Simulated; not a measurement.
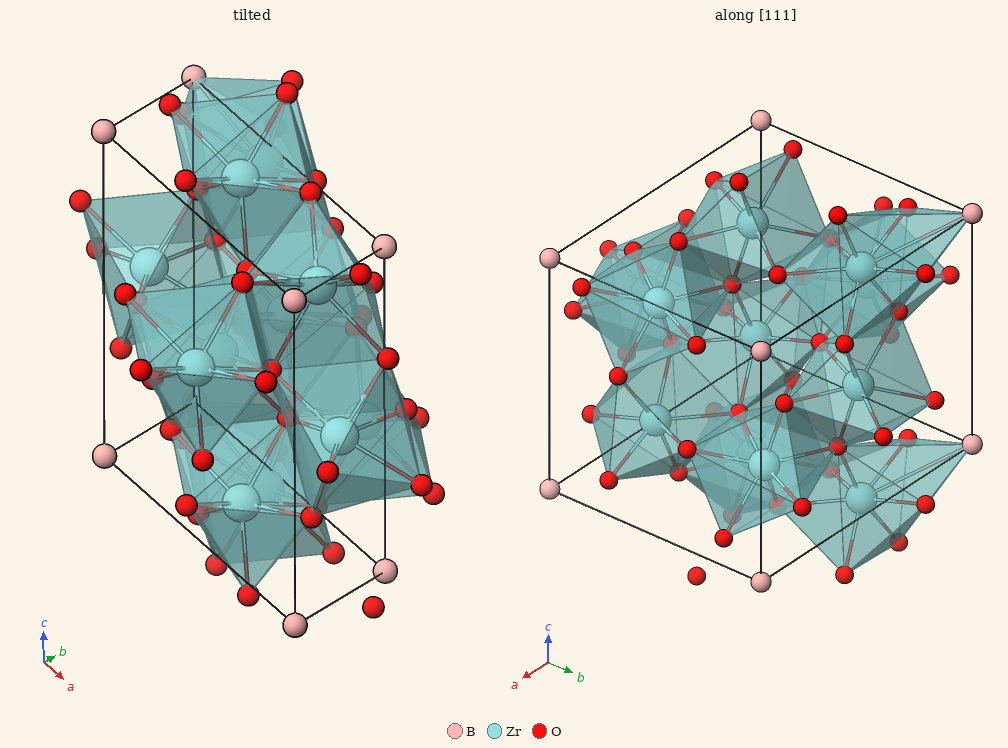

Polyhedral drawing of the structure, looking slightly off an axis and along [111]. The cell (the run's own, in a reduced setting) is drawn as a box. Some atoms of the next cells are drawn as well. Cell: a = 6.791 Å, b = 7.319 Å, c = 7.319 Å, α = 90.59°, β = 116.46°, γ = 116.46°.

Summary of the structure:

- This is Zr₇BO₁₆.
- No point symmetry survives, so the space group is P1.
- Content of the cell: 7 Zr, 1 B, 16 O (Z = 1).

Starting structure: a structure as deposited in the Crystallography Open Database, repeated into a supercell with a point defect put in. Earlier steps of the study may have refined or changed the cell and positions. The program was used for an electronic-structure calculation on it.

At this level of theory the cell isn't at rest (force components up to 1.9 eV/Å), so its distances can differ from those at equilibrium, the more so the softer the solid.

The run behind this (24 atoms in its input) needed 3.5 min of wall time on one thread of Arm Neoverse N1. The host was shared, so the time is rough. The program was a development build.
